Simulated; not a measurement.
System: Zr.

```xyz
2
Lattice="3.2448 0.0000 0.0000 -1.6224 2.8101 0.0000 0.0000 0.0000 5.1574" Properties=species:S:1:pos:R:3 pbc="T T T"
Zr    0.0000    1.8734    1.2893
Zr    1.6224    0.9367    3.8680
```

Space group P6₃/mmc.

Method: DFT r2SCAN, scalar-relativistic, plane waves, PAW.

### Predict the valence pseudo-density and electron localisation function between the atoms.

Zr–Zr (3.24 Å): ρ at the midpoint is about 0.17 e/Å³; the ELF is about 0.25 at the midpoint; no shared electron pair shows on this line.
The ELF has a maximum of about 0.75 in the space between the atoms, 1.9 Å from four Zr atoms, on no atom or two-centre bond.

### Does the calculation give a band gap?

It has no gap at the Fermi level at this level of theory.

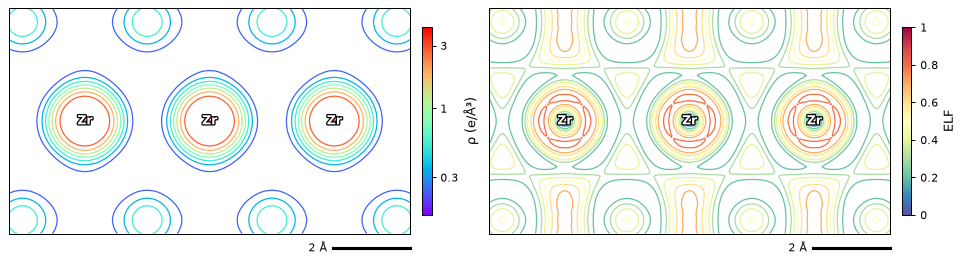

Computed valence pseudo-density and electron localisation function on the (100) plane of the conventional cell, in this order. Atoms just off the plane (Zr, 0.9 Å away) can leave unmarked features too.

The density is the valence pseudo-density of a PAW calculation; it isn't the true density close to the nuclei.

Timing: the r2SCAN cell relaxation behind this (2 atoms in its input) needed 16 s (wall time) on 2 threads of Intel Xeon Platinum 8488C (Sapphire Rapids), with a peak memory of 0.55 GiB. The host was shared with other jobs. The program was a development build.
